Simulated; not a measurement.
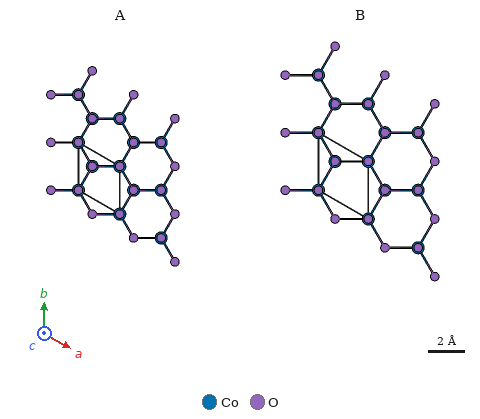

Two geometries of solid CoO (set up in P3m1) (coarse preliminary run), drawn at one scale. One is the start of a relaxation, the other its converged end. A ball-and-stick model of the cell of the calculation, repeated 2 × 2 × 1 with one cell outlined, seen along the c axis.

Method: DFT LDA, scalar-relativistic, plane waves, PAW. (plane-wave cutoff 420 eV; k-point mesh 6 × 6 × 4; occupations gaussian; smearing width 0.1 eV; collinear spin; cell and atoms relaxed; force threshold 0.05 eV/Å; at most 80 steps)

### Which geometry has the lower energy?

Structure A is the relaxed one. The largest moves relative to the cell, 0.18 Å, are those of Co and O atoms. Largest moves by element: Co 0.18 Å, O 0.18 Å. The volume changes by −22.2 %, with a = b 3.198 → 2.653 Å (−17.0 %), c 5.229 → 5.908 Å (+13.0 %). Near-neighbour distances that change, for instance: Co–O 1.925 → 1.817 Å, Co–O 1.971 → 1.907 Å. Among the angles between lasting bonds that change: Co–O–Co 108.5° → 88.1°, O–Co–O 108.4° → 88.1°, Co–O–Co 110.5° → 126.6°. The space group stays P6_3mc (No. 186). After 26 accepted moves (32 points after the start) the energy has fallen by 0.718 eV per cell of the calculation. The largest force component goes from 0.028 to 0.014 eV/Å. Pressure: −18.41 GPa at the start and 0.05 GPa at the end. The line search rejected the trial steps at points 17, 20, 26 of the run, counted from 0. The SCF was repeated 3 times at an unchanged geometry on a basis and grid sized afresh for the cell, which shifted the energy by 37.2 meV per cell of the calculation at most.

A run of the LDA cell relaxation behind this (4 atoms in its input) took 71 s (wall time) on 2 threads of AMD EPYC 9R45 (Zen 5), with a peak memory of 0.4 GiB. Command: `dft run input.yaml --threads 2 --pin off --max-ram 6144MiB --backend cpu --events-out ev --progress --plain --runs-dir out`. The host was shared with other jobs. The program was a development build.
